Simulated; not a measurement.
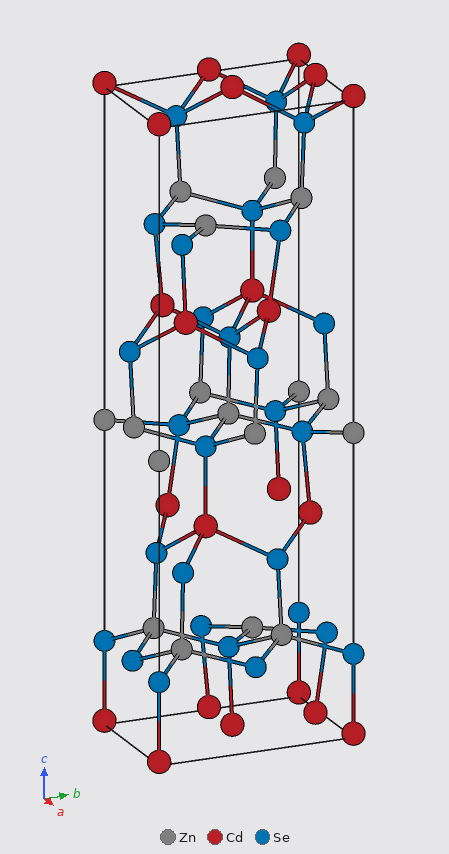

The image is a ball-and-stick drawing of a crystal, viewed from a general direction. The edges of the conventional unit cell are marked.

Formula: Zn4Cd4Se7. The lattice is rhombohedral (trigonal R) and the space group R3m (No. 160). Counting shared atoms by their share gives 12 Zn, 12 Cd, 21 Se, or 45 atoms. Zn takes two kinds of site: 3a with three Se in a trigonal planar arrangement; 9b with four Se in a distorted tetrahedral arrangement. Cd takes two kinds of site: 3a with four Se in a distorted tetrahedral arrangement; 9b with three Se. Se takes three kinds of site: 3a with three Zn and one Cd in a tetrahedral arrangement; 9b with three Zn and one Cd in a distorted tetrahedral arrangement; 9b with three Cd and one Zn in a distorted tetrahedral arrangement. The bonds build a three-dimensional framework.

Provenance: a structure listed in the Materials Project. Later steps of the study changed the cell or its atoms. It was set up as input for a calculation with the program.

Cost: the PBE path search behind this (15 atoms in its input) was stopped at its time limit after 19 min of wall time on 4 threads of Arm Neoverse V2, with a peak memory of 5.4 GiB. The host was shared, and the program was a development build.
